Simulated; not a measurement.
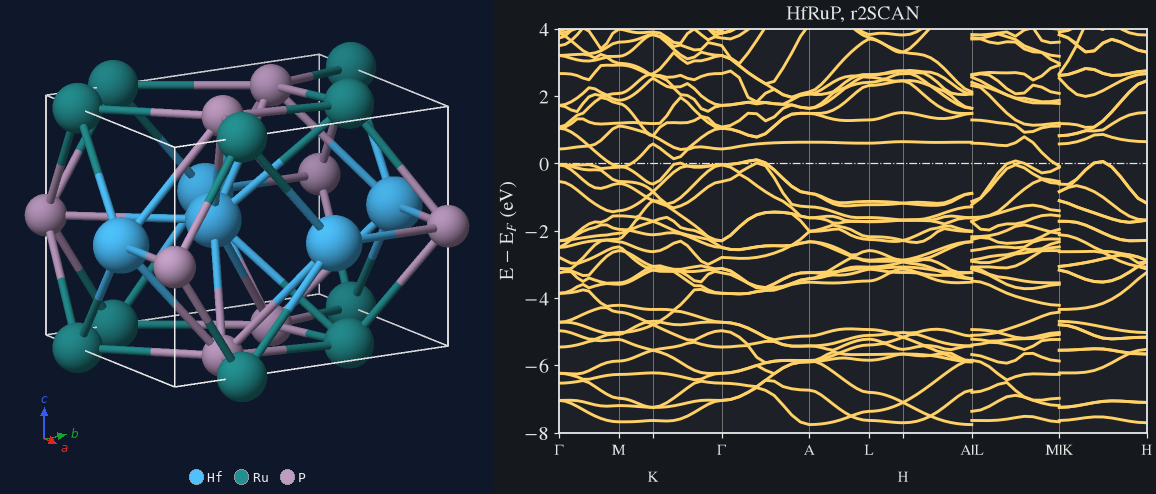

Band structure, beside the structure. Energies are counted from the Fermi level.

Calculation on HfRuP, space group P-62m (No. 189), 9 atoms in the cell; a = 6.398 Å, c = 3.767 Å (hexagonal axes).

Method: r2SCAN, built-in PAW, no spin polarisation, no spin-orbit coupling, 5×5×7 k mesh, 500 eV cutoff, Fermi-Dirac smearing of 0.05 eV.

Does this material conduct, going by its bands?

Answer. A metal: bands cross the Fermi level along this path.

Which levels at H lie nearest to the Fermi level?

Answer. At H the nearest levels lie 1.19 eV below and 0.64 eV above the Fermi level.

Spin-orbit coupling is left out, which matters for Hf. The PAW data sets were made with another functional. The cell comes from a database of computed structures, and whether it is the stable form of this composition wasn't checked. Bands are joined in order of energy, so crossings between the computed points show as kinks or gaps.

The r2SCAN band structure behind this (9 atoms in its input) took 80 s (wall time) on 4 threads of Arm Neoverse V1, with a peak memory of 1.4 GiB. The host was shared, and the program was a development build.
